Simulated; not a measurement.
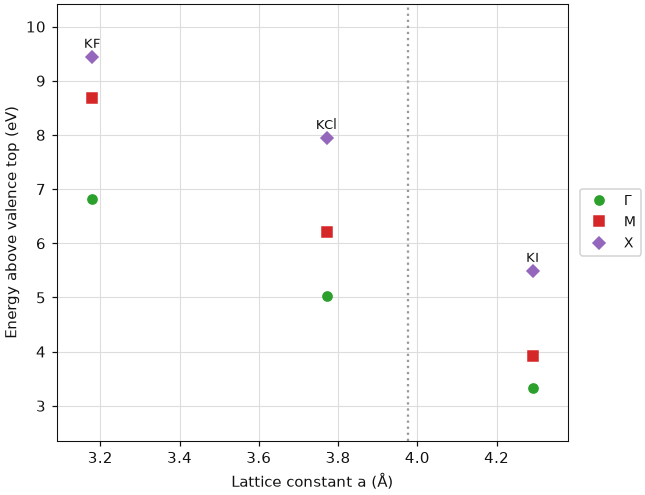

Lowest conduction level at each named k point, counted from the valence-band top at M, for four CsCl-type crystals against the lattice constant, each in a cell relaxed with r2SCAN. All by the program with PBE, without spin-orbit coupling, no moments; potentials: built-in PAW set.

| compound | a (Å) | k mesh | Γ (eV) | M (eV) | X (eV) |
| --- | --- | --- | --- | --- | --- |
| KF | 3.179 | 8×8×8 | 6.82 | 8.68 | 9.44 |
| KCl | 3.771 | 8×8×8 | 5.03 | 6.21 | 7.94 |
| KI | 4.291 | 6×6×6 | 3.33 | 3.92 | 5.49 |

Q: KBr (a = 3.976 Å, dotted line) is left out. Estimate its value at Γ.

A: A straight line through the other values at Γ gives 4.34 eV. The run gives 4.02 eV at Γ, 5.23 eV at M and 6.67 eV at X, so the line misses by 0.32 eV: a straight line in the lattice constant doesn't capture this level.

Q: With the valence top at M, which of these have their lowest conduction level there too?

A: Not one of them; KF has it at Γ, KCl has it at Γ, KBr has it at Γ and KI has it at Γ.

LDA, GGA and most meta-GGA functionals understate gaps. Spin-orbit coupling is left out, which matters for I and Br. The usual form of KF is rocksalt. The usual form of KCl is rocksalt. The usual form of KBr is rocksalt. The usual form of KI is rocksalt.

Wall-clock times with 2 atoms in the input: PBE single point, 0.61 s on 4 threads; PBE band structure (3 runs), 1.1 to 7.3 s each on 2 threads. They ran on Arm Neoverse V1 (where recorded). This isn't a like-for-like benchmark. Some hosts were shared, so the times are rough. The program was a development build.
